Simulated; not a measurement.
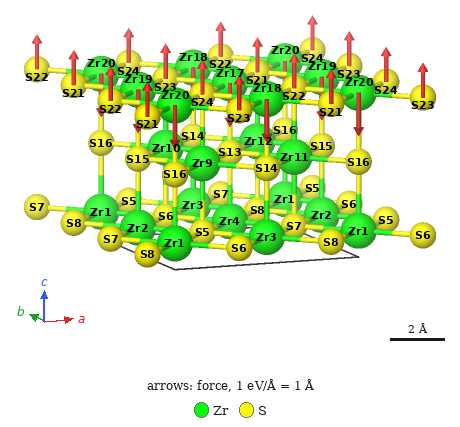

Starting geometry of a slab of composition ZrS (cut from the Fm-3m phase) with the computed forces as red arrows. The picture is a ball-and-stick view of the cell of the calculation, outlined in the plane, without the vacuum (origin shifted), seen slightly off an axis.

Case: clean slab, lower half held. The slab is the (1 0 0) face of ZrS. 8 atoms are held fixed.

Computed with DFT PBE, scalar-relativistic, plane waves, PAW. Set-up: plane-wave cutoff 420 eV; k-point mesh 4 × 4 × 1; occupations gaussian; smearing width 0.1 eV; no spin polarisation; dipole correction; atoms relaxed in a fixed cell; force threshold 0.03 eV/Å; at most 70 steps.

Is this structure relaxed? If not, where do the atoms go?

Answer. It isn't relaxed: the largest force vector, on Zr atoms, is 1.66 eV/Å. The atoms end up moving mostly along the starting forces (cosine between the two patterns 0.93). The largest moves, 0.33 Å, are those of Zr17, Zr18, Zr19 and Zr20. Zr17 goes along the normal (−c). Largest moves by element: Zr 0.33 Å, S 0.21 Å. The lattice vectors keep their values. Some distances before and after: Zr10–Zr17 3.697 → 3.467 Å, Zr10–S23 2.614 → 2.814 Å, S13–Zr17 2.614 → 2.429 Å, Zr1–S16 2.614 → 2.473 Å. Among the angles between lasting bonds that change: Zr17–S24–Zr20 180.0° → 156.8°, S21–Zr19–S24 180.0° → 156.8°, Zr9–S24–Zr17 90.0° → 78.4°. The energy falls by 1.797 eV per cell of the calculation in 4 accepted moves (5 points after the start). Largest force component left free by the constraints: 1.7 eV/Å at the start, 0.022 eV/Å at the end. 1 step only repeated the SCF at the same geometry. The run took 2.2 min on 4 threads of Arm Neoverse V2 (shared host), peak memory 2.9 GiB.
